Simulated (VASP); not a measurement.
Consider Al$_{2}$Cu.

```cif
data_structure
_symmetry_space_group_name_H-M 'P 1'
_symmetry_Int_Tables_number 1
_cell_length_a 4.8770
_cell_length_b 4.9346
_cell_length_c 4.9346
_cell_angle_alpha 75.866
_cell_angle_beta 60.386
_cell_angle_gamma 60.386
_cell_volume 89.76
loop_
_atom_site_label
_atom_site_type_symbol
_atom_site_fract_x
_atom_site_fract_y
_atom_site_fract_z
_atom_site_occupancy
Cu1 Cu 0.25217 0.00391 0.00154 1
Cu2 Cu 0.73336 0.00471 0.00792 1
Al1 Al 0.16392 0.18324 0.50886 1
Al2 Al 0.34759 0.50142 0.79665 1
Al3 Al 0.82981 0.81979 0.50340 1
Al4 Al 0.66648 0.49388 0.17350 1
```

Space group P1; changed on purpose from its base cell (atoms moved at random by about 0.05 A); not relaxed (largest force 0.7 eV/Å).

Computed with Kohn-Sham DFT of a periodic cell, PBE, VASP PAW PBE potentials, recommended in VASP 6.6.1.

Question: What can the converged valence pseudo-density and electron localisation function tell about the bonding?

Answer: Cu–Cu (2.36 Å): the density is about 0.38 e/Å³ at the midpoint; the ELF is about 0.25 at the midpoint: no shared electron pair shows on this line.
Cu–Cu (2.51 Å): ρ at the midpoint is about 0.3 e/Å³; the ELF is about 0.30 at the midpoint (no localised pair shows between them).

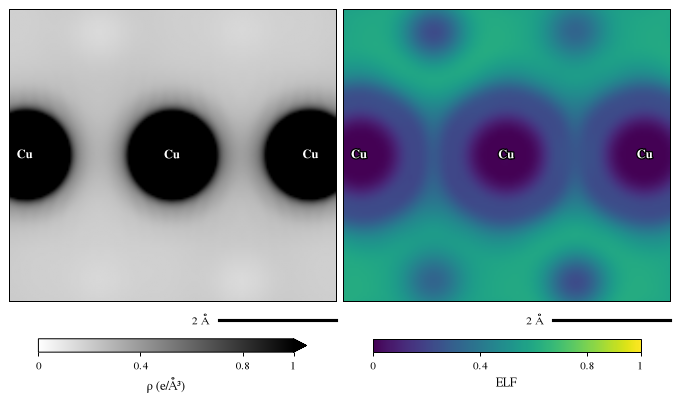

Computed valence pseudo-density and electron localisation function on the (001) plane of the conventional cell, in this order. Atoms just off the plane (Al, 0.7 Å away) can leave unmarked features too.

Cost: the PBE single point behind this (6 atoms in its input) needed 7.2 min of wall time on one MPI rank of Intel Xeon Platinum 8375C (Ice Lake). The command was `mpirun -np 1 vasp_std > vasp.out`. The host was shared with other jobs, which can slow a run.
